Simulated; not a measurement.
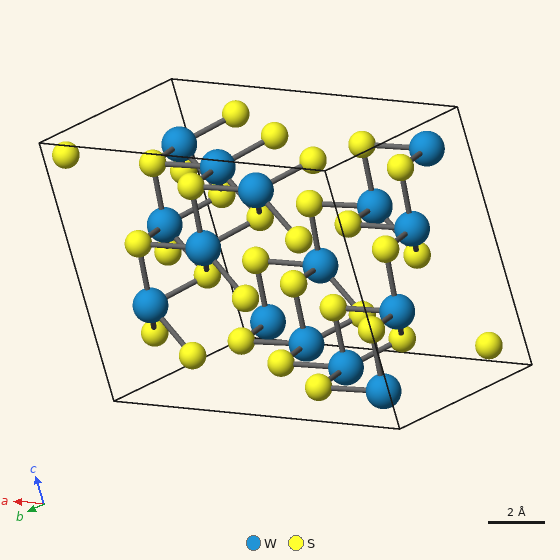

We look at a ball-and-stick model of the crystal from a general direction. The wireframe shows the supercell. The host is WS2, in a cell of 48 sites, and the cell carries a charge of -1.

> Describe the defect.

A tungsten vacancy. Around the empty site lie six S at about 2.5 Å.

Calculation details: DFT PBE, scalar-relativistic, plane waves, PAW; a kinetic-energy cutoff of 420 eV, a 2×2×2 sampling of the Brillouin zone, Gaussian smearing of 0.01 eV, collinear spins.

> Is the defect magnetic?

Yes, a net moment of 1.0 μB per cell in this solution, though bands are partly filled on the k-mesh, so it needn't be a moment of the defect.

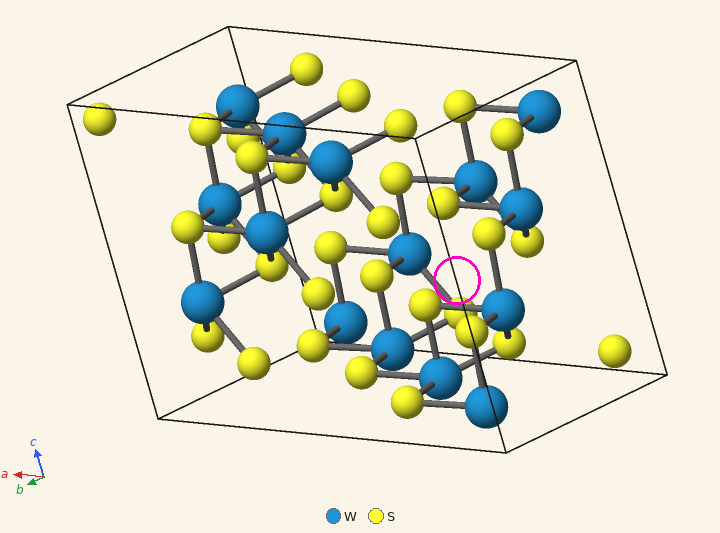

The same cell with a ring at the defect's site.

The atoms were relaxed in the host's cell with DFT PBE, scalar-relativistic, plane waves, PAW.

Cost: the PBE relaxation behind this (47 atoms in its input) took 2.7 min (wall time) on 4 threads of Intel Xeon Platinum 8488C (Sapphire Rapids), with a peak memory of 5.1 GiB. The machine was shared, so the time is rough. The program was a development build.
